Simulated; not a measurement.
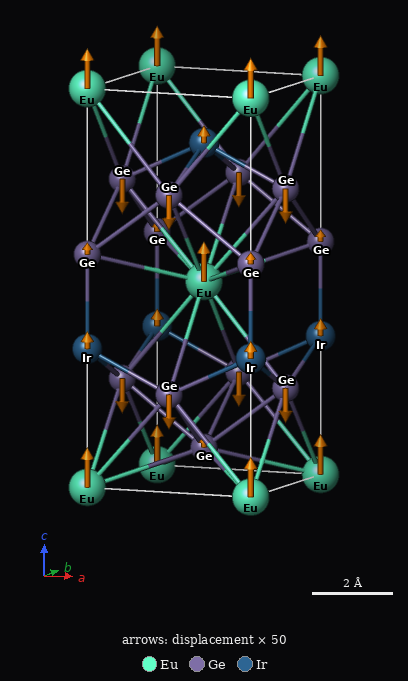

This is a relaxation of solid EuGe$_{3}$Ir (built on the EuGe3Ir-type type) (coarse preliminary run). The starting structure is drawn; orange arrows show the displacements (the part carried along by the change of the cell is left out), magnified 50 times.

The picture is a ball-and-stick view of the conventional cell (2 times the calculation's cell), seen slightly off an axis. Lengths and directions refer to the drawn axes.

Theory: DFT PBE, scalar-relativistic, plane waves, PAW.

The input:
```yaml
crystal:
  lattice:
    - [-2.236154, 2.236154, 5.067373]
    - [2.236154, -2.236154, 5.067373]
    - [2.236154, 2.236154, -5.067373]
  atoms:
    - { symbol: Eu, position: [0.000351, 0.000351, 0.0], spin: 7.0 }
    - { symbol: Ge, position: [0.245076, 0.745076, 0.5] }
    - { symbol: Ge, position: [0.745076, 0.245076, 0.5] }
    - { symbol: Ge, position: [0.584381, 0.584381, 0.0] }
    - { symbol: Ir, position: [0.347716, 0.347716, 0.0] }
basis:
  ecutwfc: 420
  ecutrho_ratio: 4
kpoints:
  mp_grid: { grid: [6, 6, 6] }
hamiltonian:
  xc: pbe
scf:
  occupations: { method: gaussian, width: 0.05 }
output:
  forces: true
  stress: true
  eigenvalues: true
  populations: true
magnetization:
  spin_polarized: true
relax:
  f_tol: 0.03
  max_steps: 60
  cell: { stress_tol: 0.3 }
```

Run as
```bash
dft run input.yaml --threads 4 --pin off --max-ram 7168MiB --backend cpu --events-out ev --progress --plain --runs-dir out
```

**What did the optimiser do to the structure, and how much energy did it gain?**

The largest move relative to the cell is that of Eu1, 0.021 Å along +c. By element the largest moves are Eu 0.021 Å, Ge 0.018 Å, Ir 0.009 Å. Cell: a = b 4.472 → 4.451 Å (−0.5 %), c 10.135 → 10.151 Å (+0.2 %). Volume −0.8 %. Near-neighbour distances that change, for instance: Eu1–Ge2 3.339 → 3.307 Å, Eu1–Ge2 (another image) 3.420 → 3.445 Å, Ge2–Ge4 2.766 → 2.745 Å, Eu1–Ge4 3.275 → 3.257 Å. The space group stays I4mm (No. 107). Over 2 accepted moves (3 points after the start) the energy falls by 1.4 meV per atom. Largest force component: 0.17 eV/Å at the start, 0.0073 eV/Å at the end. Pressure: −0.46 GPa at the start and 0.00 GPa at the end. At 1 point the geometry stayed and the basis and grid were re-selected for the new cell (energy shift of 0.1 meV per atom at most each time). The run took 50 s on 4 threads of Arm Neoverse V2, with other jobs on the host, peak memory 0.6 GiB.

Limits of the set-up: 4f states are treated without a Hubbard U.
